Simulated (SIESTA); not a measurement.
**Energy of Pb along an even scaling of the cell**

System: Pb (P6₃/mmc, 2 atoms in the cell).
Method: Kohn-Sham DFT of a periodic cell, LDA, PseudoDojo 0.4 standard, converted to PSML, no spin polarisation (SIESTA 5.4.2).

The 7 runs differ only in the geometry, by an even scaling of the cell at fixed fractional positions. The structure derives from an entry of the Crystallography Open Database.

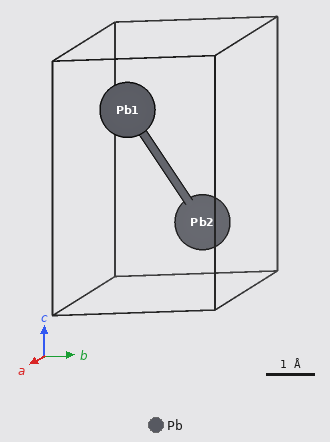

Figure 1. The structure of run 4 (ball-and-stick view of the cell of the calculation, seen slightly off an axis; atoms are numbered from 1 in the order of the input). An atom can appear more than once, as a periodic image.

### Input of run 4
```
SystemName                      Pb
SystemLabel                     Pb
NumberOfSpecies                 1
NumberOfAtoms                   2
%block ChemicalSpeciesLabel
  1  82 Pb
%endblock ChemicalSpeciesLabel

LatticeConstant                 1.0 Ang
%block LatticeVectors
     3.4800000000     0.0000000000     0.0000000000
    -1.7400000000     3.0137684052     0.0000000000
     0.0000000000     0.0000000000     5.5900000000
%endblock LatticeVectors
AtomicCoordinatesFormat         Fractional
%block AtomicCoordinatesAndAtomicSpecies
     0.6666666667     0.3333333333     0.7500000000  1  Pb
     0.3333333333     0.6666666667     0.2500000000  1  Pb
%endblock AtomicCoordinatesAndAtomicSpecies

%block kgrid.MonkhorstPack
    9   0   0  0.0
    0   9   0  0.0
    0   0   5  0.0
%endblock kgrid.MonkhorstPack
XC.Functional                   LDA
XC.Authors                      PW92
PAO.BasisSize                   DZP
PAO.EnergyShift                 0.003 Ry
Mesh.Cutoff                     500 Ry
OccupationFunction              FD
ElectronicTemperature           0.05 eV
MaxSCFIterations                120
SCF.MustConverge                false
SCF.Mixer.Method                Pulay
SCF.Mixer.Weight                0.25
SCF.Mixer.History               8
SCF.DM.Tolerance                5.0e-05
SCF.H.Tolerance                 1.0e-03 eV
WriteForces                     true
Charge.Mulliken                 end
BandLinesScale                  ReciprocalLatticeVectors
%block BandLines
    1    0.000000   0.000000   0.000000  \Gamma
   11    0.500000   0.000000   0.000000  M
    7    0.333333   0.333333   0.000000  K
   13    0.000000   0.000000   0.000000  \Gamma
    6    0.000000   0.000000   0.500000  A
   11    0.500000   0.000000   0.500000  L
    7    0.333333   0.333333   0.500000  H
   13    0.000000   0.000000   0.500000  A
    1    0.500000   0.000000   0.500000  L
    6    0.500000   0.000000   0.000000  M
    1    0.333333   0.333333   0.000000  K
    6    0.333333   0.333333   0.500000  H
%endblock BandLines
%block PAO.Basis
  Pb 4
  n=6 0 2
    6.142 0.000
  n=6 1 2
    8.773 0.000
  n=5 2 2
    4.164 0.000
  n=6 2 1
    8.773
%endblock PAO.Basis
```

Command:
```bash
siesta Pb.fdf > Pb.out 2>&1
```

Run 2 has the same physical settings and fractional positions; its lattice vectors (Å) are:
```
   3.432967    0.000000    0.000000
  -1.716484    2.973037    0.000000
   0.000000    0.000000    5.514450
```

### Results, with one run withheld

| run | volume per atom (Å³) | free energy per atom, from the lowest run given (meV) | pressure (GPa) |
| --- | --- | --- | --- |
| 1 | 27.555 | 18.33 | 3.44 |
| 2 | 28.141 | ? | ? |
| 3 | 28.727 | 2.18 | 1.09 |
| 4 | 29.314 | 0.00 | 0.14 |
| 5 | 29.900 | 1.14 | −0.73 |
| 6 | 30.486 | 5.27 | −1.51 |
| 7 | 31.073 | 12.12 | −2.21 |

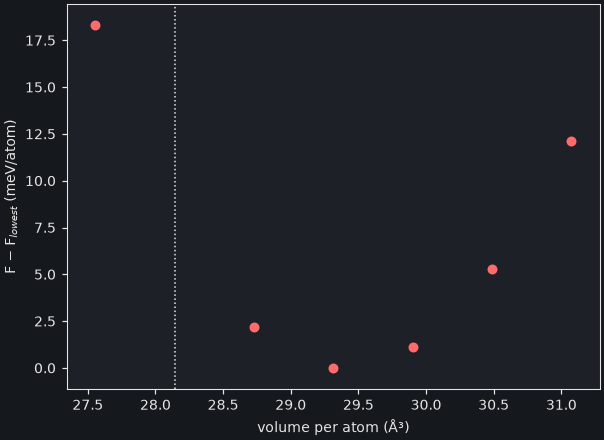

Figure 2. Free energy per atom of the runs given; the dotted line marks run 2.

Fit the runs given and predict run 2.

A cubic polynomial in V^(−2/3) (the Birch–Murnaghan form), fitted to the 6 runs given, misses them by at most 0.02 meV per atom. With x = V^(−2/3) − 0.10481 Å⁻², it reads F = −0.019457 − 305.05 x + 8.4508e+05 x² + 2.7923e+06 x³ (meV per atom). At run 2 it gives 8.15 meV per atom, and the run itself gives 8.11. The slope of the fit gives a pressure −dF/dV of 2.18 GPa there, and the run prints 2.19 GPa. The fit has its minimum at 29.395 Å³ per atom, where V d²F/dV² gives 45.2 GPa. Cell shape and fractional positions are held, so this is the stiffness under even scaling; the relaxed bulk modulus wasn't computed.

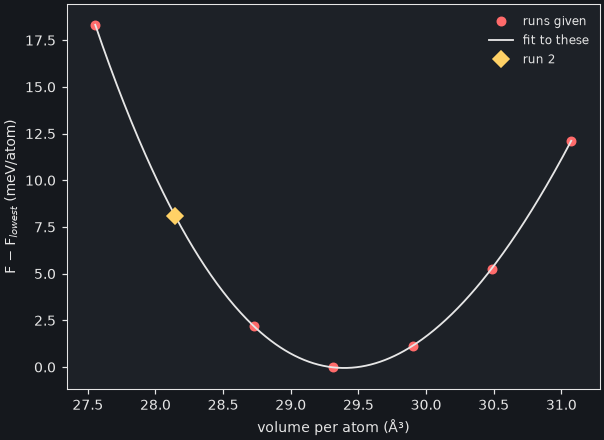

Figure 3. The fit and the withheld run.

### Some lines of the output (run 2)
```
[...]
outcell: Cell volume (Ang**3)        :     56.2823
stepf: Fermi-Dirac step function
siesta: Etot    =     -3823.096429
siesta: FreeEng =     -3823.104801
        iscf     Eharris(eV)        E_KS(eV)     FreeEng(eV)     dDmax    Ef(eV) dHmax(eV)
siesta: E_KS(eV) =            -3823.1900
siesta: E_KS - E_eggbox =     -3823.1900
siesta: Etot    =     -3823.189981
siesta: FreeEng =     -3823.199168
siesta:         Fermi =      -4.374502
siesta: Cell volume =         56.282342 Ang**3
    Orbital volume contribution        =           3.048427 eV
```

Notes: Points of doubt noted for this run: mulliken charges mean little with such far-reaching orbitals. Spin–orbit coupling is left out, which matters for Pb. With a small basis of atomic orbitals these values can differ much from converged plane-wave results.

Wall times with 2 atoms in the input: LDA single point (6 runs), 39 to 45 s each; LDA band structure, 44 s. They ran on one thread of Arm Neoverse V1. Launch command of the longest: `siesta < Pb.fdf > Pb.out 2>&1`. The times give a sense of scale, and aren't a controlled comparison. The hosts were shared with other jobs.
